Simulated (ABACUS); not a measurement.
# Energy of YTe along an even scaling of the cell

System: YTe (Fm-3m, 2 atoms in the cell).
Method: Kohn-Sham DFT of a periodic cell, PBE, PseudoDojo NC SR 0.4.1 PBE standard, no spin polarisation (ABACUS 3.10.1).

The 7 runs differ only in the geometry, by an even scaling of the cell at fixed fractional positions. The structure derives from an entry of the Crystallography Open Database.

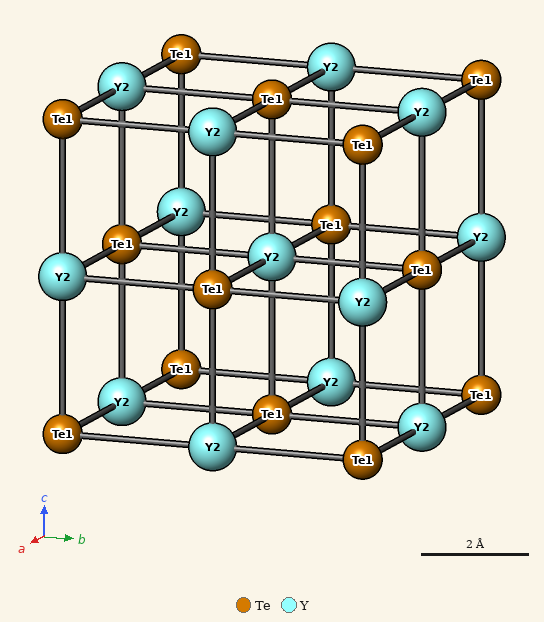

Figure 1. The structure of run 4 (ball-and-stick view of the cell 4 times as large as that of the calculation, set on its symmetry axes, seen slightly off an axis; atoms are numbered from 1 in the order of the input).

## Input of run 4
```
INPUT_PARAMETERS
suffix              YTe
calculation         scf
basis_type          pw
pseudo_dir          ./
symmetry            1
dft_functional      pbe
ecutwfc             83
pseudo_rcut         10
nspin               1
nbands              18
ks_solver           dav
smearing_method     fd
smearing_sigma      0.00367493
scf_thr             1e-08
scf_nmax            100
mixing_type         broyden
mixing_beta         0.7
cal_force           1
cal_stress          1
kpar                4
```

## File STRU of run 4
```
ATOMIC_SPECIES
Te 127.6000 Te.upf
Y 88.9058 Y.upf

LATTICE_CONSTANT
1.8897261246

LATTICE_VECTORS
0.0000000000 3.0400000000 3.0400000000
3.0400000000 0.0000000000 3.0400000000
3.0400000000 3.0400000000 0.0000000000

ATOMIC_POSITIONS
Direct

Te
0.0
1
0.0000000000 0.0000000000 0.0000000000 1 1 1

Y
0.0
1
0.5000000000 0.5000000000 0.5000000000 1 1 1
```

## File KPT of run 4
```
K_POINTS
0
Gamma
8 8 8 0 0 0
```

Command:
```bash
OMP_NUM_THREADS=1 mpirun -np 4 abacus > log
```

Run 6 differs from it as follows:
```diff
-0.0000000000 3.0400000000 3.0400000000
-3.0400000000 0.0000000000 3.0400000000
-3.0400000000 3.0400000000 0.0000000000
+0.0000000000 3.0800045876 3.0800045876
+3.0800045876 0.0000000000 3.0800045876
+3.0800045876 3.0800045876 0.0000000000
```

## Results, with one run withheld

| run | volume per atom (Å³) | free energy per atom, from the lowest run given (meV) | pressure (GPa) |
| --- | --- | --- | --- |
| 1 | 26.409 | 69.41 | 8.31 |
| 2 | 26.971 | 43.66 | 6.37 |
| 3 | 27.533 | 24.37 | 4.63 |
| 4 | 28.094 | 10.89 | 3.04 |
| 5 | 28.656 | 2.68 | 1.63 |
| 6 | 29.218 | ? | ? |
| 7 | 29.780 | 0.00 | −0.81 |

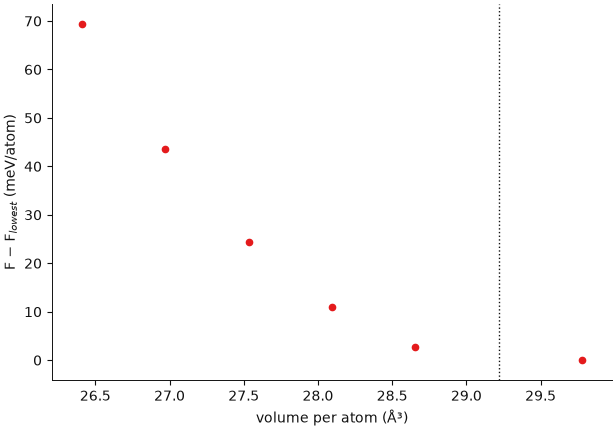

Figure 2. Free energy per atom of the runs given; the dotted line marks run 6.

Estimate the energy of run 6 from the others.

A cubic polynomial in V^(−2/3) (the Birch–Murnaghan form), fitted to the 6 runs given, misses them by at most 0.01 meV per atom. With x = V^(−2/3) − 0.10878 Å⁻², it reads F = 15.561 + 8809.7 x + 1.1772e+06 x² + 1.4436e+06 x³ (meV per atom). At run 6 it gives −0.81 meV per atom, and the run itself gives −0.80. The slope of the fit gives a pressure −dF/dV of 0.36 GPa there, and the run prints 0.35 GPa. The fit has its minimum at 29.386 Å³ per atom, where V d²F/dV² gives 62 GPa: the bulk modulus at this level, since symmetry fixes the shape and the positions.

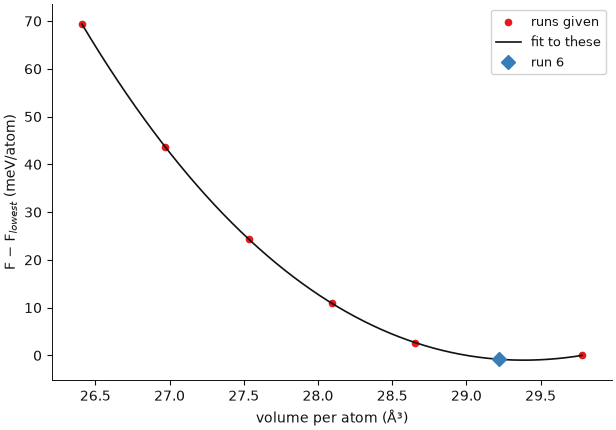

Figure 3. The fit and the withheld run.

## Some lines of the output (run 6)
```
[...]
                          Volume (Bohr^3) = 394.349
                             Volume (A^3) = 58.4364
 E_Fermi        0.9000062082         12.2452126670
 E_Fermi        0.8936169530         12.1582823899
 E_Fermi        0.8961224014         12.1923707648
 E_Fermi        0.8961951281         12.1933602619
 E_Fermi        0.8963014786         12.1948072344
 E_Fermi        0.8963305884         12.1952032939
 E_KS(sigma->0) -291.5072106130      -3966.1590724226
 E_Fermi        0.8963269592         12.1951539165
 final etot is -3966.1663645 eV
 EFERMI = 12.195153916 eV
 TOTAL-PRESSURE: 3.493516 KBAR
 !FINAL_ETOT_IS -3966.1663645276107673 eV
```

Run times: 7 timed runs behind this (PBE equation of state; inputs of 2 atoms) took 9.9 to 17 s of wall time each (median 11 s), on 4 MPI ranks of Intel Xeon Platinum 8488C (Sapphire Rapids). The hosts were shared with other jobs, which can slow a run.
